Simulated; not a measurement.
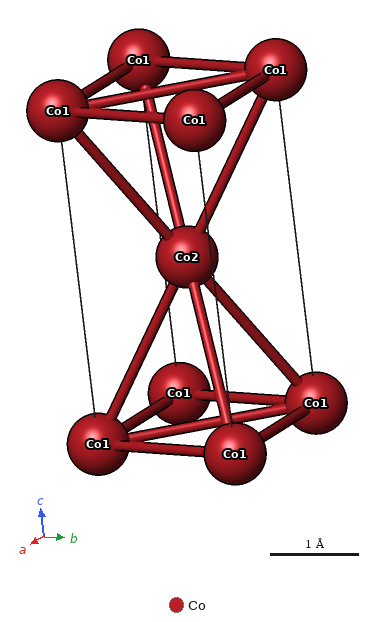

Fig. 1: The input geometry of run 1 (ball-and-stick view of the reduced cell, seen slightly off an axis; atoms are numbered from 1 in the order of the input). Near neighbours in the crystal (not all of them lie inside the picture): Co has 12 Co at 2.55 Å.

**Co: a changed input and its effect**

System: Co (Fm-3m, 2 atoms in the cell).
Method of run 1: DFT, PBE, PAW, plane waves, scalar-relativistic, spin-polarised.

The structure derives from an entry of the Crystallography Open Database. Text and figures count atoms from 1; the logs count them from 0 in places.

### Input, run 1
```yaml
crystal:
  lattice:
    - [0.0, 1.80115, 1.80115]
    - [1.80115, 0.0, 1.80115]
    - [3.6023, 3.6023, 0.0]
  atoms:
    - { symbol: Co, position: [0.0, 0.0, 0.0], spin: 3.0 }
    - { symbol: Co, position: [0.0, 0.0, 0.5], spin: 3.0 }
magnetization:
  spin_polarized: true
hamiltonian:
  xc: pbe
  pseudopotentials: { kind: paw }
basis:
  ecutwfc: 420
kpoints:
  mp_grid: { grid: [12, 12, 6] }
scf:
  occupations: { method: fermi_dirac, width: 0.1 }
  lower_state_search: "off"
output:
  forces: true
  stress: true
```

Hardware: 2 threads of an x86-64 CPU, shared host.

### Output, shortened to warnings, some set-up lines, iterations and results (run 1)
```
Basis set: ecut = 420 eV, 487 PW (Γ), exchange–correlation on 36×36×72 points (8 copies of the dense FFT grid, shifted against one another)
Symmetry: 24 space group operations
k-points: 98 of 864
Initial density: superposition of atomic densities (chi_scale 0.1, normalization cell)
[...]
SCF iter   1: F=—  HF=-10251.797511 eV  |F-HF|=—  |Δ(HF+E_count)|=         —  Δρ=1.13e-1 (↑1.13e-1 ↓7.54e-2)  dr2=2.51e-1  dr2_m=1.86e0  M=3.913 μB ∫|m|=4.119 μB  β_m=0.30  …
SCF iter   2: F=—  HF=-10251.972685 eV  |F-HF|=—  |Δ(HF+E_count)|=   1.75e-1  Δρ=8.11e-2 (↑8.11e-2 ↓6.94e-2)  dr2=3.45e-2  dr2_m=1.21e0  M=3.738 μB ∫|m|=3.994 μB  β_m=0.64  …
SCF iter   3: F=—  HF=-10252.644822 eV  |F-HF|=—  |Δ(HF+E_count)|=   6.72e-1  Δρ=5.98e-2 (↑5.70e-2 ↓5.98e-2)  dr2=1.74e0  dr2_m=2.52e-3  M=3.518 μB ∫|m|=3.837 μB  β_m=0.46  …
SCF iter   4: F=—  HF=-10252.244780 eV  |F-HF|=—  |Δ(HF+E_count)|=   4.00e-1  Δρ=1.24e-2 (↑1.24e-2 ↓4.88e-3)  dr2=1.24e-2  dr2_m=1.17e-2  M=3.404 μB ∫|m|=3.757 μB  β_m=0.63  …
SCF iter   5: F=—  HF=-10252.252269 eV  |F-HF|=—  |Δ(HF+E_count)|=   7.49e-3  Δρ=5.10e-3 (↑2.63e-3 ↓5.10e-3)  dr2=6.80e-3  dr2_m=3.44e-4  M=3.435 μB ∫|m|=3.775 μB  β_m=0.81  …
SCF iter   6: F=—  HF=-10252.252486 eV  |F-HF|=—  |Δ(HF+E_count)|=   2.17e-4  Δρ=4.56e-4 (↑1.74e-4 ↓4.56e-4)  dr2=3.40e-5  dr2_m=1.14e-5  M=3.437 μB ∫|m|=3.769 μB  β_m=0.75  …
SCF iter   7: F=—  HF=-10252.252538 eV  |F-HF|=—  |Δ(HF+E_count)|=   5.28e-5  Δρ=1.82e-4 (↑1.79e-4 ↓1.82e-4)  dr2=1.05e-5  dr2_m=1.37e-6  M=3.438 μB ∫|m|=3.770 μB  β_m=0.87  …
SCF iter   8: F=—  HF=-10252.252542 eV  |F-HF|=—  |Δ(HF+E_count)|=   3.92e-6  Δρ=7.58e-5 (↑7.58e-5 ↓6.59e-5)  dr2=1.64e-6  dr2_m=3.85e-8  M=3.438 μB ∫|m|=3.769 μB  β_m=0.88  …
SCF iter   9: F=-10252.252542 eV  HF=-10252.252542 eV  |F-HF|=2.49e-9  |Δ(HF+E_count)|=   2.09e-7  Δρ=1.25e-5 (↑1.25e-5 ↓7.20e-6)  dr2=9.83e-9  dr2_m=9.12e-9  M=3.438 μB …
SCF 1 converged in 9 iterations: F = -10252.252542 eV  dr2 = 9.83e-9
SCF converged after 9 iterations
Magnetization: 3.4379 μB (18.7190 up, 15.2810 down)
Absolute magnetization: 3.7696 μB (∫|ρ↑−ρ↓|, with the PAW one-centre terms)
Spin contamination: 0.0635 ħ² per cell (⟨S²⟩ above its minimum at these occupations)
Per-site moments (μB) at R_I (Å): [(1.7944360494566007, 1.050724437620674), (1.7944360494566007, 1.050724437620674)]
Free energy (F): -10252.252542 eV
Harris-Foulkes:  -10252.252542 eV  (|F-HF|=2.49e-9)
Internal energy: -10252.175848 eV  (E = F + TS)
E sigma→0 (E₀):  -10252.214195 eV
Entropy (-TS):   -0.076694 eV (-38.347 meV/atom)
Fermi energy:    17.205492 eV
--- Per-component energies (eV) ---
  E_band       = -539.599700
  E_kinetic    = 902.694480
  E_local      = -5874.889031  (includes V_loc(G=0)·N_el)
  E_nonlocal   = 909.050056
  E_hartree    = 2454.064735
  E_xc         = -316.371077
  E_vxc        = -408.131138  (∫ρ·V_xc dr)
  E_paw        = -3030.139018  (= ΣΔE_a)
  E_vpaw       = -976.447799  (= ΣTr[D̂ρ^β])
  E_aug_tail   = 0.000149  (compensation charges beyond the density's cutoff)
  E_ewald      = -5296.586142
  E_smearing   = -0.076694  (= −TS)
  E_closure    = 0.000000  (closes the sum)
  Σ components = -10252.252542   (vs F -10252.252542, Δ=0.00e0)
--- Forces (eV/Å), atoms counted from 1 ---
  atom   1  Co     0.00000000    -0.00000000    -0.00000000
  atom   2  Co     0.00000000     0.00000000    -0.00000000
  max |Σ_I F_I| component: 1.20e-28 eV/Å
--- Stress (GPa, compression-positive) ---
      -11.684782       0.000003      -0.000003
        0.000003     -11.684782      -0.000003
       -0.000003      -0.000003     -11.684782
  P = ⅓ Tr σ = -11.6848 GPa (-116.848 kbar)
```

The input of run 2 differs as follows (lines with − go, lines with + come):
```diff
+  algorithm: density_mixing
+  mixing: { spin_hold: "off" }
```

What does this change do to the results?

The energy is the same within 0.01 meV per atom. The number of SCF iterations is the same.

### Output, shortened to warnings, some set-up lines, iterations and results (run 2)
```
Basis set: ecut = 420 eV, 487 PW (Γ), exchange–correlation on 36×36×72 points (8 copies of the dense FFT grid, shifted against one another)
Symmetry: 24 space group operations
k-points: 98 of 864
Initial density: superposition of atomic densities (chi_scale 0.1, normalization cell)
[...]
SCF iter   1: F=—  HF=-10251.566297 eV  |F-HF|=—  |Δ(HF+E_count)|=         —  Δρ=1.07e-1 (↑1.07e-1 ↓7.52e-2)  dr2=2.27e-1  dr2_m=1.74e0  M=3.900 μB ∫|m|=4.026 μB  β_m=0.30  …
SCF iter   2: F=—  HF=-10251.858702 eV  |F-HF|=—  |Δ(HF+E_count)|=   2.92e-1  Δρ=7.76e-2 (↑7.76e-2 ↓6.68e-2)  dr2=3.50e-2  dr2_m=1.11e0  M=3.734 μB ∫|m|=3.923 μB  β_m=0.65  …
SCF iter   3: F=—  HF=-10252.531832 eV  |F-HF|=—  |Δ(HF+E_count)|=   6.73e-1  Δρ=4.94e-2 (↑4.90e-2 ↓4.94e-2)  dr2=1.23e0  dr2_m=1.64e-3  M=3.510 μB ∫|m|=3.823 μB  β_m=0.47  …
SCF iter   4: F=—  HF=-10252.248294 eV  |F-HF|=—  |Δ(HF+E_count)|=   2.84e-1  Δρ=9.88e-3 (↑9.88e-3 ↓7.19e-3)  dr2=2.25e-2  dr2_m=4.23e-3  M=3.415 μB ∫|m|=3.762 μB  β_m=0.53  …
SCF iter   5: F=—  HF=-10252.251830 eV  |F-HF|=—  |Δ(HF+E_count)|=   3.54e-3  Δρ=4.90e-3 (↑9.79e-4 ↓4.90e-3)  dr2=3.50e-3  dr2_m=9.86e-4  M=3.440 μB ∫|m|=3.773 μB  β_m=0.76  …
SCF iter   6: F=—  HF=-10252.252511 eV  |F-HF|=—  |Δ(HF+E_count)|=   6.81e-4  Δρ=4.03e-4 (↑3.48e-4 ↓4.03e-4)  dr2=1.41e-6  dr2_m=2.89e-5  M=3.436 μB ∫|m|=3.769 μB  β_m=0.73  …
SCF iter   7: F=—  HF=-10252.252537 eV  |F-HF|=—  |Δ(HF+E_count)|=   2.65e-5  Δρ=1.48e-4 (↑7.50e-5 ↓1.48e-4)  dr2=1.98e-6  dr2_m=1.36e-6  M=3.438 μB ∫|m|=3.769 μB  β_m=0.87  …
SCF iter   8: F=—  HF=-10252.252542 eV  |F-HF|=—  |Δ(HF+E_count)|=   4.60e-6  Δρ=4.16e-5 (↑4.16e-5 ↓1.76e-5)  dr2=7.57e-8  dr2_m=1.01e-7  M=3.438 μB ∫|m|=3.769 μB  β_m=0.83  …
SCF iter   9: F=-10252.252542 eV  HF=-10252.252542 eV  |F-HF|=2.13e-9  |Δ(HF+E_count)|=   3.43e-8  Δρ=1.35e-5 (↑1.35e-5 ↓5.93e-6)  dr2=5.39e-9  dr2_m=1.43e-8  M=3.438 μB …
SCF 1 converged in 9 iterations: F = -10252.252542 eV  dr2 = 5.39e-9
SCF converged after 9 iterations
Magnetization: 3.4379 μB (18.7190 up, 15.2810 down)
Absolute magnetization: 3.7696 μB (∫|ρ↑−ρ↓|, with the PAW one-centre terms)
Spin contamination: 0.0635 ħ² per cell (⟨S²⟩ above its minimum at these occupations)
Per-site moments (μB) at R_I (Å): [(1.7944385987047424, 1.050724437620674), (1.7944385987047422, 1.050724437620674)]
Free energy (F): -10252.252542 eV
Harris-Foulkes:  -10252.252542 eV  (|F-HF|=2.13e-9)
Internal energy: -10252.175850 eV  (E = F + TS)
E sigma→0 (E₀):  -10252.214196 eV
Entropy (-TS):   -0.076692 eV (-38.346 meV/atom)
Fermi energy:    17.205545 eV
--- Per-component energies (eV) ---
  E_band       = -539.598420
  E_kinetic    = 902.694581
  E_local      = -5874.883479  (includes V_loc(G=0)·N_el)
  E_nonlocal   = 909.048694
  E_hartree    = 2454.060265
  E_xc         = -316.371274
  E_vxc        = -408.131400  (∫ρ·V_xc dr)
  E_paw        = -3030.138645  (= ΣΔE_a)
  E_vpaw       = -976.446929  (= ΣTr[D̂ρ^β])
  E_aug_tail   = 0.000149  (compensation charges beyond the density's cutoff)
  E_ewald      = -5296.586142
  E_smearing   = -0.076692  (= −TS)
  E_closure    = -0.000000  (closes the sum)
  Σ components = -10252.252542   (vs F -10252.252542, Δ=0.00e0)
--- Forces (eV/Å), atoms counted from 1 ---
  atom   1  Co     0.00000000     0.00000000    -0.00000000
  atom   2  Co     0.00000000     0.00000000    -0.00000000
  max |Σ_I F_I| component: 1.09e-28 eV/Å
--- Stress (GPa, compression-positive) ---
      -11.684976      -0.000001       0.000001
       -0.000001     -11.684976       0.000001
        0.000001       0.000001     -11.684976
  P = ⅓ Tr σ = -11.6850 GPa (-116.850 kbar)
```

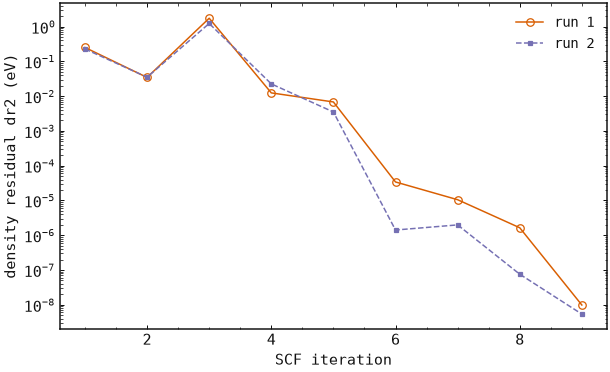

Fig. 2: Convergence of the two runs: density residual dr2 against the SCF iteration. Run 1 takes 9 iterations in all, and run 2 takes 9.

### The two runs side by side

```csv
quantity,run 1,run 2
outcome,converged,converged
free energy per atom (eV),−5126.1263,−5126.1263
"energy per atom, smearing taken to zero (eV)",−5126.1071,−5126.1071
net moment of the cell (μB),3.44,3.44
absolute moment of the cell (μB),3.77,3.77
pressure (GPa),−11.68,−11.68
largest force (eV/Å),0.000,0.000
SCF iterations,9,9
irreducible k-points,98,98
plane waves at Γ,487,487
wall time (shared host),3.3 s,4.2 s
```

For both runs: The cell is under a tension of 11.7 GPa at this level, so it is not at its volume of zero pressure.
